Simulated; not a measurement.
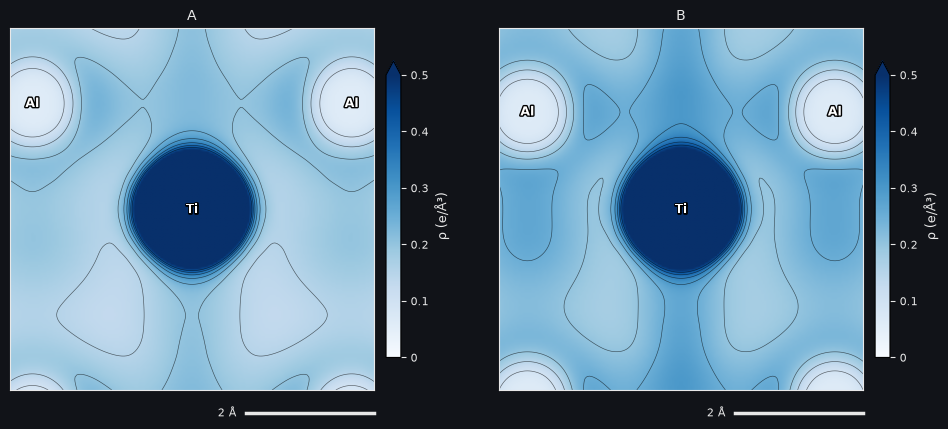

TiAl. The valence electron density of two cells that differ in size and shape, on the (110) plane of each (indices in the axes of the calculation cell), at one length scale and on one colour scale: A has 17.8 Å³ an atom and B 14.5.

Space group P-6m2; a cell that goes back to a database of computed crystals (as listed there, or changed since), not necessarily the ambient phase; computed without spin polarisation.

The calculation used an electronic-structure code, DFT r2SCAN, scalar-relativistic, plane waves, PAW.

The density is the valence pseudo-density of a PAW calculation; it isn't the true density close to the nuclei.

The larger cell:

```yaml
crystal:
  lattice:
    - [2.86860, 0.00000, 0.00000]
    - [-1.43430, 2.48428, 0.00000]
    - [0.00000, 0.00000, 5.00458]
  atoms:
    - { symbol: Ti, position: [0.00000, 0.00000, 0.00000] }
    - { symbol: Al, position: [0.33333, 0.66667, 0.50000] }
```

The smaller cell: a = 2.639 Å, b = 2.639 Å, c = 4.819 Å, α = 90.00°, β = 90.00°, γ = 120.00°.

What changes from the larger cell to the smaller?

From the larger cell to the smaller, the shortest Ti–Al contact goes from 3.00 to 2.85 Å, and the density at its midpoint from 0.17 to 0.21 e/Å³; the pressure goes from −8 to 17 GPa.

Cost: of two timed runs behind this (r2SCAN single point; inputs of 2 atoms), the shorter took 19 s of wall time and the longer 22 s, on 2 threads of Intel Xeon Platinum 8259CL (Skylake/Cascade Lake). Launch command: `dft run input.yaml --threads 2 --pin off --max-ram 5120MiB --backend cpu --events-out ev --progress --plain --runs-dir out`. The hosts were shared with other jobs. The program was a development build.
